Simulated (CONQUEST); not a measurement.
**A series of single points on Ti**

System: Ti (Im-3m, 2 atoms in the cell).
Method: Kohn-Sham DFT of a periodic cell, PBE, PseudoDojo NC PBE, no spin polarisation (CONQUEST 1.3).

The 7 runs differ only in the geometry, by an even scaling of the cell at fixed fractional positions. The structure derives from an entry of the Crystallography Open Database.

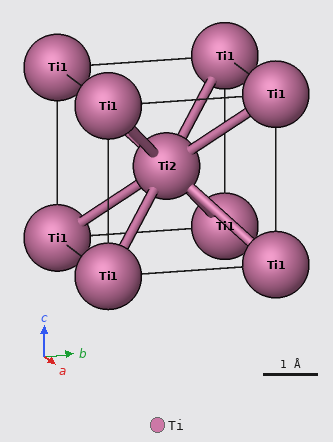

Figure 1. The structure of run 4 (ball-and-stick view of the cell of the calculation, seen slightly off an axis; atoms are numbered from 1 in the order of the input).

## Input of run 4
```
IO.Title Ti
IO.Coordinates coords.dat
IO.FractionalAtomicCoords T
IO.Iprint 2
IO.Iprint_init 1
General.NumberOfSpecies 1
General.PseudopotentialType hamann
AtomMove.TypeOfRun static
AtomMove.FullStress T
Grid.PointsAlongX 36
Grid.PointsAlongY 36
Grid.PointsAlongZ 36
DM.SolutionMethod diagon
Diag.MPMesh T
Diag.GammaCentred T
Diag.MPMeshX 7
Diag.MPMeshY 7
Diag.MPMeshZ 7
Diag.kT 0.00183747
minE.SCTolerance 1e-6
SC.MaxIters 100
IO.AtomChargeOutput T
%block ChemicalSpeciesLabel
1 47.880 Ti
%endblock
```

Command:
```bash
Conquest
```

Lattice vectors (Å) and fractional positions of run 4:
```
   3.282000    0.000000    0.000000
   0.000000    3.282000    0.000000
   0.000000    0.000000    3.282000
Ti  0.000000  0.000000  0.000000
Ti  0.500000  0.500000  0.500000
```

Run 5 has the same physical settings and fractional positions; its lattice vectors (Å) are:
```
   3.303736    0.000000    0.000000
   0.000000    3.303736    0.000000
   0.000000    0.000000    3.303736
```

## Results, with one run withheld

```tsv
run	volume per atom (Å³)	free energy per atom, from the lowest run given (meV)	pressure (GPa)
1	16.616	16.52	6.27
2	16.969	5.75	3.55
3	17.323	0.54	1.53
4	17.676	0.00	−1.06
5	18.030	?	?
6	18.383	13.18	−4.79
7	18.737	25.86	−6.58
```

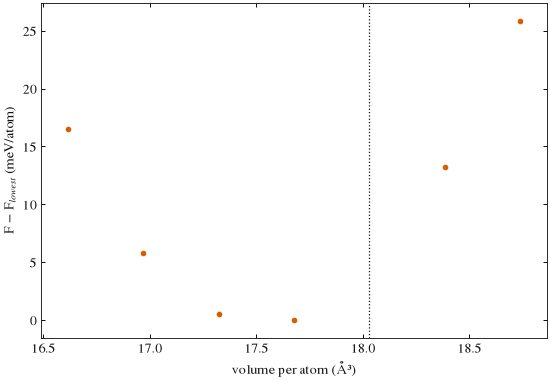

Figure 2. Free energy per atom of the runs given; the dotted line marks run 5.

Estimate the energy of run 5 from the others.

A cubic polynomial in V^(−2/3) (the Birch–Murnaghan form), fitted to the 6 runs given, misses them by at most 0.11 meV per atom. With x = V^(−2/3) − 0.14784 Å⁻², it reads F = −0.25471 − 473.38 x + 6.0971e+05 x² − 2.9541e+06 x³ (meV per atom). At run 5 it gives 4.45 meV per atom, and the run itself gives 4.82. The slope of the fit gives a pressure −dF/dV of −2.98 GPa there, and the run prints −3.06 GPa. The two needn't agree exactly: the fit is approximate, and the printed stress carries an error of its own. The fit has its minimum at 17.523 Å³ per atom, where V d²F/dV² gives 108 GPa: the bulk modulus at this level, since symmetry fixes the shape and the positions.

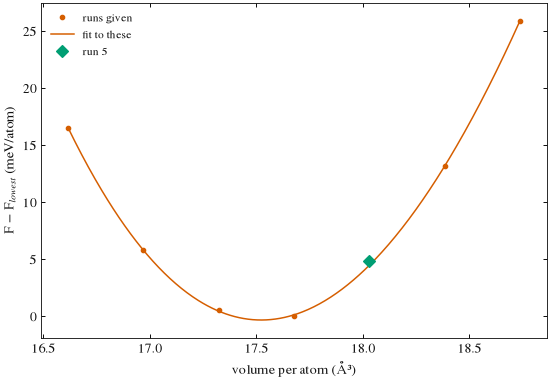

Figure 3. The fit and the withheld run.

## Some lines of the output (run 5)
```
[...]
          DFT Total Energy                 :      -118.672996488452071 Ha
          Free Energy (E-TS)               :      -118.691223730748817 Ha
          DFT Total Energy                 :      -118.689011661437149 Ha
          Free Energy (E-TS)               :      -118.690941828884078 Ha
          DFT Total Energy                 :      -118.689460029880024 Ha
          Free Energy (E-TS)               :      -118.690947253846602 Ha
          DFT Total Energy                 :      -118.689456073622139 Ha
          Free Energy (E-TS)               :      -118.690947080916303 Ha
          DFT Total Energy                 :      -118.689457216319070 Ha
          Free Energy (E-TS)               :      -118.690946830646212 Ha
          DFT Total Energy                 :      -118.689457739710065 Ha
      | Free Energy as E-TS      =      -118.690946830646212 Ha
      |* DFT total energy        =      -118.689457739710065 Ha
    force: Average pressure:     -3.05886710 GPa
```

Notes: With a small basis of atomic orbitals these values can differ much from converged plane-wave results.

Cost: 7 timed runs behind this (PBE equation of state) needed 61 to 70 s of wall time each (median 64 s), on one thread of Intel Xeon Platinum 8375C (Ice Lake). The hosts were shared, so the times are rough.
